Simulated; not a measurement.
## MoTe2: 5 runs along one coordinate

System: MoTe2 (P-1, 6 atoms in the cell).
Method: DFT LDA, scalar-relativistic, plane waves, PAW, no spin polarisation.

The 5 runs differ only in the geometry, by a shift of atoms along one path in a fixed cell. The shift s is measured from run 3: Te3 moves along the Cartesian direction (0.71, 0.71, 0.00), and Te1, Te2 and Te4 with it in fixed proportion. The structure derives from a Materials Project entry.

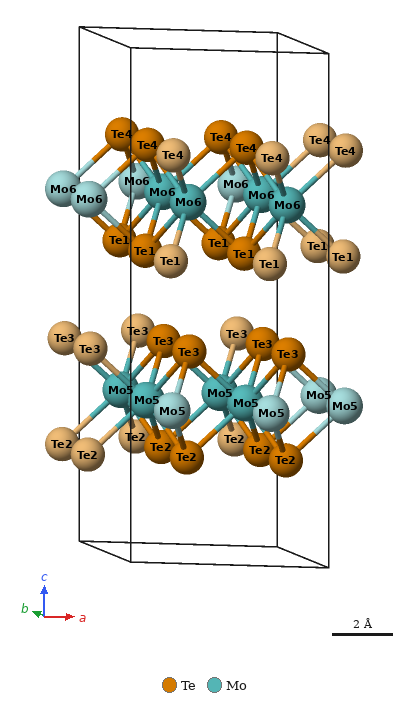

Figure 1. The structure of run 3 (ball-and-stick view of the 2 × 2 repeat of the cell, with the vacuum cut short, seen slightly off an axis; neighbours outside the cell are drawn fainter; atoms are numbered from 1 in the order of the input). An atom can appear more than once, as a periodic image.

**Input of run 3**
```yaml
crystal:
  lattice:
    - [3.4699282939, 0.0, 0.0]
    - [-1.7349641469, 3.0050460519, 0.0]
    - [0.0, 0.0, 25.1285054592]
  atoms:
    - { symbol: Te, position: [0.3172616025, 0.6549013431, 0.0652056089] }
    - { symbol: Te, position: [0.6514356524, 0.3221834571, 0.7918890471] }
    - { symbol: Te, position: [0.6827383975, 0.3450986569, 0.9347943911] }
    - { symbol: Te, position: [0.3485643476, 0.6778165429, 0.2081109529] }
    - { symbol: Mo, position: [0.3334265697, 0.6667349204, 0.8632306751] }
    - { symbol: Mo, position: [0.6665734303, 0.3332650796, 0.1367693249] }
basis:
  ecutwfc: 420
kpoints:
  mp_grid: { grid: [12, 12, 2] }
hamiltonian:
  xc: lda
scf:
  occupations: { method: gaussian, width: 0.05 }
output:
  forces: true
  stress: true
  eigenvalues: true
```

Command:
```bash
dft run input.yaml --threads 2 --pin off --max-ram 5120MiB --backend cpu --events-out ev --progress --plain --runs-dir out
```

Run 4 differs from it as follows:
```diff
-    - { symbol: Te, position: [0.3172616025, 0.6549013431, 0.0652056089] }
-    - { symbol: Te, position: [0.6514356524, 0.3221834571, 0.7918890471] }
-    - { symbol: Te, position: [0.6827383975, 0.3450986569, 0.9347943911] }
-    - { symbol: Te, position: [0.3485643476, 0.6778165429, 0.2081109529] }
-    - { symbol: Mo, position: [0.3334265697, 0.6667349204, 0.8632306751] }
-    - { symbol: Mo, position: [0.6665734303, 0.3332650796, 0.1367693249] }
+    - { symbol: Te, position: [0.2851181408, 0.631370696, 0.0652056089] }
+    - { symbol: Te, position: [0.620973624, 0.2998837045, 0.7918890471] }
+    - { symbol: Te, position: [0.7148818592, 0.368629304, 0.9347943911] }
+    - { symbol: Te, position: [0.379026376, 0.7001162955, 0.2081109529] }
+    - { symbol: Mo, position: [0.3336130425, 0.666871428, 0.8632306751] }
+    - { symbol: Mo, position: [0.6663869575, 0.333128572, 0.1367693249] }
```

**Results, with one run withheld**

| run | shift s of Te3 (Å) | free energy per atom, from the lowest run given (meV) | pressure (GPa) | gap on the mesh (eV) | force along the path (eV/Å) |
| --- | --- | --- | --- | --- | --- |
| 1 | −0.2500 | 80.49 | 0.72 | 0.79 | 5.121 |
| 2 | −0.1500 | 16.17 | 0.18 | 0.90 | 2.586 |
| 3 | 0.0000 | 0.00 | 0.04 | 0.93 | −1.303 |
| 4 | 0.1000 | ? | ? | ? | ? |
| 5 | 0.1500 | 81.46 | 0.73 | 0.83 | −5.208 |

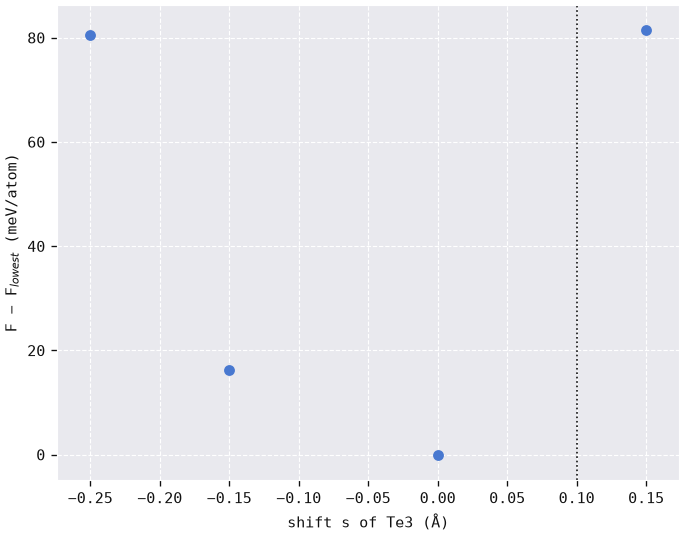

Figure 2. Free energy per atom of the runs given; the dotted line marks run 4.

What should run 4 give?

A quadratic polynomial in the coordinate, fitted to the 4 runs given, misses them by at most 0.17 meV per atom. With x = s + 0.0625, it reads F = −5.0618 − 51.841 x + 2159.1 x² (meV per atom). At run 4 it gives 43.53 meV per atom, and the run itself gives 43.45. The slope of the fit gives a force −dF/ds of −3.899 eV/Å along the path (summed over the atoms that move), and the printed forces give −3.911 eV/Å. The fit has its minimum at s = −0.0505 Å. The gap on the mesh lies between 0.79 eV (run 1) and 0.93 eV (run 3); run 4 has 0.88 eV. These are gaps of this functional on this mesh, which can miss the band edges; they aren't the measured gap.

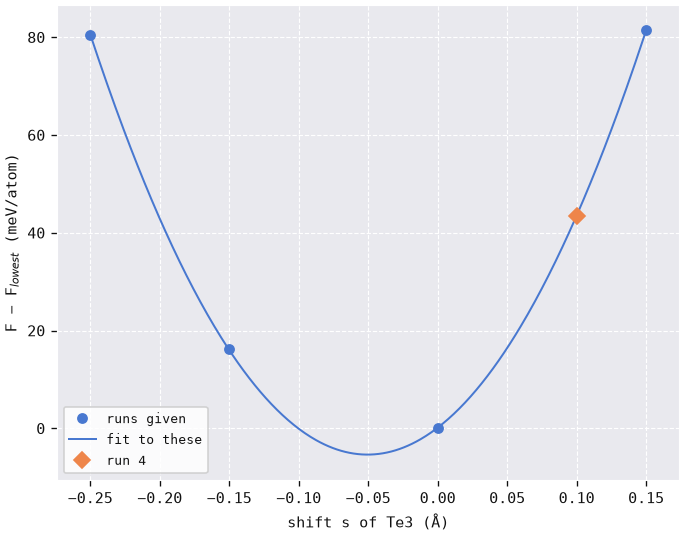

Figure 3. The fit and the withheld run.

**Output, shortened to warnings, some set-up lines, iterations and results (run 4)**
```
Basis set: ecut = 420 eV, 5105 PW (Γ)
Symmetry: 2 space group operations
k-points: 148 of 288
Initial density: superposition of atomic densities (neutral atoms: chi_scale 0, normalization atom), corrected by the library's trained network
[...]
SCF iter   1: F=—  HF=-36995.820668 eV  |F-HF|=—  |Δ(HF+E_count)|=         —  Δρ=5.70e-3  dr2=1.12e-1  ethr=1.77e-3  ⟨swp⟩=11.8  Hψ=38478  notcnv=0  defer=8
SCF iter   2: F=—  HF=-36995.811425 eV  |F-HF|=—  |Δ(HF+E_count)|=   9.24e-3  Δρ=3.04e-3  dr2=5.67e-2  ethr=1.22e-4  ⟨swp⟩=2.6  Hψ=12796  notcnv=0  defer=442
SCF iter   3: F=—  HF=-36995.807517 eV  |F-HF|=—  |Δ(HF+E_count)|=   3.91e-3  Δρ=1.91e-3  dr2=8.71e-3  ethr=6.16e-5  ⟨swp⟩=2.0  Hψ=10142  notcnv=0  defer=146
SCF iter   4: F=—  HF=-36995.807037 eV  |F-HF|=—  |Δ(HF+E_count)|=   4.80e-4  Δρ=6.79e-4  dr2=1.57e-3  ethr=9.47e-6  ⟨swp⟩=2.0  Hψ=9640  notcnv=0  defer=146
SCF iter   5: F=—  HF=-36995.806978 eV  |F-HF|=—  |Δ(HF+E_count)|=   5.85e-5  Δρ=2.10e-4  dr2=2.12e-4  ethr=1.70e-6  ⟨swp⟩=2.0  Hψ=9683  notcnv=0  defer=146
SCF iter   6: F=—  HF=-36995.806966 eV  |F-HF|=—  |Δ(HF+E_count)|=   1.17e-5  Δρ=5.93e-5  dr2=1.62e-5  ethr=2.31e-7  ⟨swp⟩=2.1  Hψ=9674  notcnv=0  defer=146
SCF iter   7: F=—  HF=-36995.807014 eV  |F-HF|=—  |Δ(HF+E_count)|=   4.80e-5  Δρ=1.34e-5  dr2=2.45e-6  ethr=1.76e-8  ⟨swp⟩=2.0  Hψ=10304  notcnv=0  defer=146
SCF iter   8: F=—  HF=-36995.807015 eV  |F-HF|=—  |Δ(HF+E_count)|=   2.66e-7  Δρ=4.26e-6  dr2=1.45e-7  ethr=2.66e-9  ⟨swp⟩=2.2  Hψ=10006  notcnv=0  defer=146
SCF iter   9: F=-36995.807015 eV  HF=-36995.807015 eV  |F-HF|=2.10e-8  |Δ(HF+E_count)|=   5.70e-8  Δρ=1.70e-6  dr2=3.35e-8  ethr=1.09e-10  ⟨swp⟩=8.4  Hψ=31788  notcnv=0
SCF 1 converged in 9 iterations: F = -36995.807015 eV  dr2 = 3.35e-8
SCF converged after 9 iterations
Free energy (F): -36995.807015 eV
Harris-Foulkes:  -36995.807015 eV  (|F-HF|=2.10e-8)
Internal energy: -36995.807015 eV  (E = F + TS)
E sigma→0 (E₀):  -36995.807015 eV
Fermi energy:    5.270345 eV
--- Per-component energies (eV) ---
  E_band       = -1842.615319
  E_kinetic    = 1619.609179
  E_local      = -77727.914545  (includes V_loc(G=0)·N_el)
  E_nonlocal   = -919.935855
  E_hartree    = 38947.844807
  E_xc         = -863.921446
  E_vxc        = -881.612942  (∫ρ·V_xc dr)
  E_paw        = -24221.522680  (= ΣΔE_a)
  E_vpaw       = -1828.441601  (= ΣTr[D̂ρ^β])
  E_aug_tail   = -0.000712  (compensation charges beyond the density's cutoff)
  E_ewald      = 26166.373961
  E_core_change = 3.660277  (= ΣΔE_core)
  E_smearing   = -0.000000  (= −TS)
  E_closure    = -0.000000  (closes the sum)
  Σ components = -36995.807015   (vs F -36995.807015, Δ=0.00e0)
--- Forces (eV/Å), atoms counted from 1 ---
  atom   1  Te     0.84882802     0.72352384    -0.19278873
  atom   2  Te     0.57390330     0.68626338    -0.16386313
  atom   3  Te    -0.84882802    -0.72352384     0.19278873
  atom   4  Te    -0.57390330    -0.68626338     0.16386313
  atom   5  Mo     0.22690643    -0.00336160    -0.04407779
  atom   6  Mo    -0.22690643     0.00336160     0.04407779
  max |Σ_I F_I| component: 1.11e-16 eV/Å
--- Stress (GPa, compression-positive) ---
        0.208514       0.007718      -2.923045
        0.007718       0.173267      -2.924956
       -2.923045      -2.924957       0.846897
  P = ⅓ Tr σ = 0.4096 GPa (4.096 kbar)
```

Timing: 5 timed runs behind this (LDA single point; inputs of 6 atoms) took 50 to 59 s of wall time each (median 58 s), on 2 threads of AMD EPYC 7R43 (Zen 3). The hosts were shared, so the times are rough. The program was a development build.
